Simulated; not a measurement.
Structure data:

```
Al O
1.0
     2.93744    0.00000    0.00000
     0.00000    9.99239    0.00000
     0.00000    0.00000    3.62866
Al O
4 8
Direct
  0.00000 0.66253 0.25000
  0.50000 0.83747 0.75000
  0.50000 0.16253 0.25000
  0.00000 0.33747 0.75000
  0.50000 0.79458 0.25000
  0.00000 0.70542 0.75000
  0.50000 0.53048 0.25000
  0.00000 0.96952 0.75000
  0.00000 0.29458 0.25000
  0.50000 0.20542 0.75000
  0.00000 0.03048 0.25000
  0.50000 0.46952 0.75000
```

> Give a crystallographic description of this input.

Formula: AlO2. The structure has Cmcm (No. 63) symmetry and a base-centred orthorhombic lattice. It has 12 atoms to the cell (4 Al, 8 O). The coordination shell of Al holds six O at 1.86 to 1.97 Å. O takes two kinds of site: 4c with four Al at 1.86 to 1.97 Å; 4c with two Al in a bent arrangement at 1.97 Å. The contacts within bonding distance build AlO2 layers parallel to (010).

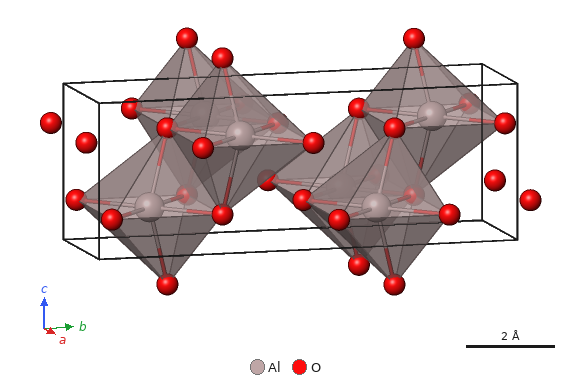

Structure drawing (polyhedral), viewed slightly off an axis. Thin lines show the conventional unit cell, with boundary atoms drawn in all their periodic places. Some atoms of the next cells are drawn as well.

The initial geometry was a structure listed in the Materials Project. The structure drawn was relaxed with DFT PBE, scalar-relativistic, plane waves, PAW.

The PBE cell relaxation behind this (6 atoms in its input) took 4.2 min on one thread of Arm Neoverse V1, with a peak memory of 0.53 GiB. The command was `dft run input.yaml --threads 1 --pin off --max-ram 2560MiB --backend cpu --events-out ev --progress --plain --runs-dir out`. The host was shared with other jobs. The program was a development build.
